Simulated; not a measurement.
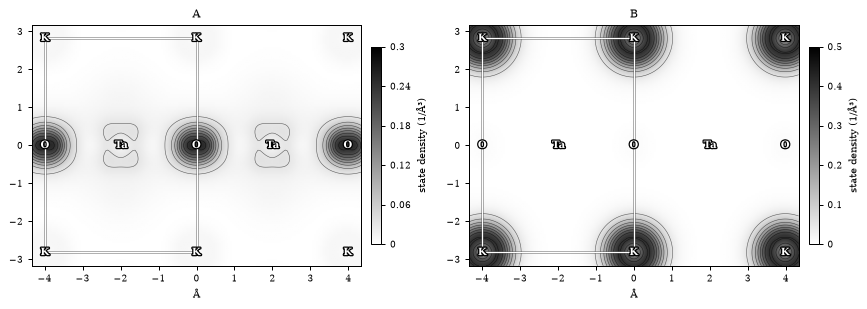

KTaO3: densities of the states in two energy windows, on the (101̄) plane of the conventional cell.

Space group Pm-3m; the calculation finds a residual pressure of about 5 GPa at this fixed cell. Spin-orbit coupling, left out here, splits and shifts the levels of such heavy elements, by tenths of an eV up to several eV.

Method: DFT PBE, scalar-relativistic, plane waves, PAW.

In a PAW calculation such maps are meaningful between the atoms, not at the nuclei.

**The windows, about the valence-band maximum, are −11.14 to −10.68 eV and −3.7 to −1.8 eV. Which panel shows which?**

Panel A: −3.7 to −1.8 eV, the middle third of the upper valence band, mainly O 2p (80 %) and Ta 5d (20 %).
Panel B: −11.14 to −10.68 eV, a separate group of bands, mainly K 3p (over 95 %).
The characters are Löwdin shares on a minimal set of atomic orbitals.

Time and hardware: of two timed runs behind this (inputs of 5 atoms), the shorter took 2.5 s of wall time and the longer 34 s, on 2 threads of Arm Neoverse N1. The hosts were shared, and the program was a development build.
